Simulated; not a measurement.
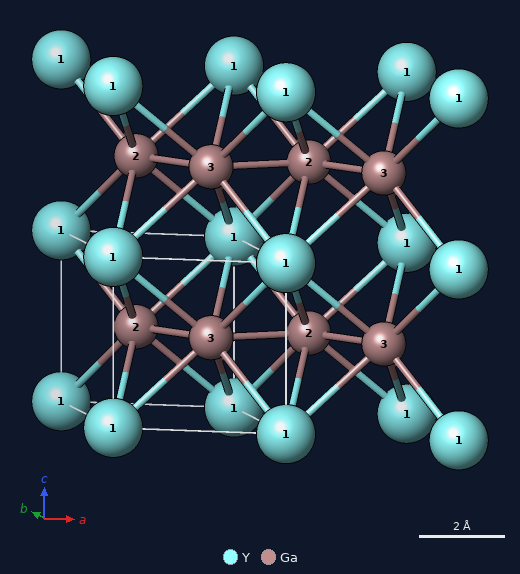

The starting point is a symmetric starting cell of YGa$_{2}$. A ball-and-stick model of the cell of the calculation, repeated 2 × 1 × 2 with one cell outlined, seen slightly off an axis.

Method: DFT PBE, scalar-relativistic, plane waves, PAW. Set-up: plane-wave cutoff 420 eV; k-point mesh 12 × 12 × 10; occupations gaussian; smearing width 0.1 eV; no spin polarisation.

Now this is done to it. The cell is strained by −0.8 % along c and −3.8 % across it (volume −8.2 %), the atoms keeping their fractional coordinates. No relaxation follows. The starting cell wasn't computed here and needn't be at equilibrium, so the pressure needn't be due to the change alone.

Input file:
```yaml
crystal:
  lattice:
    - [4.0511492005, 0.0, 0.0]
    - [-2.0255746003, 3.5083981222, 0.0]
    - [0.0, 0.0, 4.07926848]
  atoms:
    - { symbol: "Y", position: [0.0, 0.0, 0.0] }
    - { symbol: Ga, position: [0.3333333333, 0.6666666667, 0.5] }
    - { symbol: Ga, position: [0.6666666667, 0.3333333333, 0.5] }
basis:
  ecutwfc: 420
kpoints:
  mp_grid: { grid: [12, 12, 10] }
hamiltonian:
  xc: pbe
scf:
  occupations: { method: gaussian, width: 0.1 }
output:
  forces: true
  stress: true
  eigenvalues: true
```

Q: What does the calculation give for the changed structure?

A: Near-neighbour distances before and after: Ga–Ga 2.431 → 2.339 Å, Ga–Y 3.184 → 3.103 Å. The space group stays P6/mmm (No. 191). The pressure is 9.2 GPa (not all of it need come from the change, since the unchanged cell can be under pressure at this level too). The principal stresses (compression positive) are 4.4 GPa along c and 11.7 GPa across it. All forces vanish by symmetry.

The changed structure in the same view:

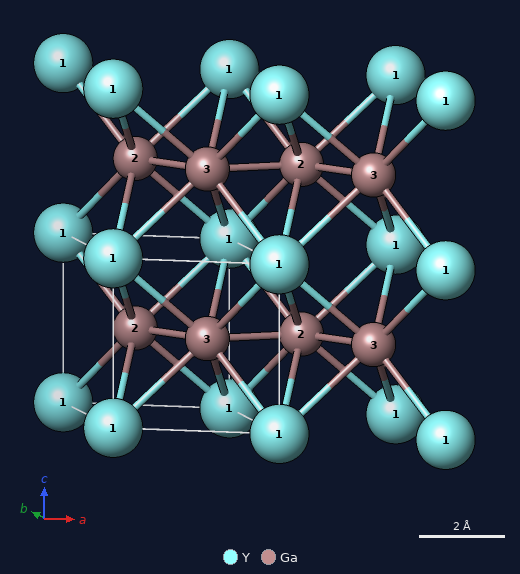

The PBE single point behind this (3 atoms in its input) took 5 s of wall time on one thread (processor not recorded). The program was a development build.
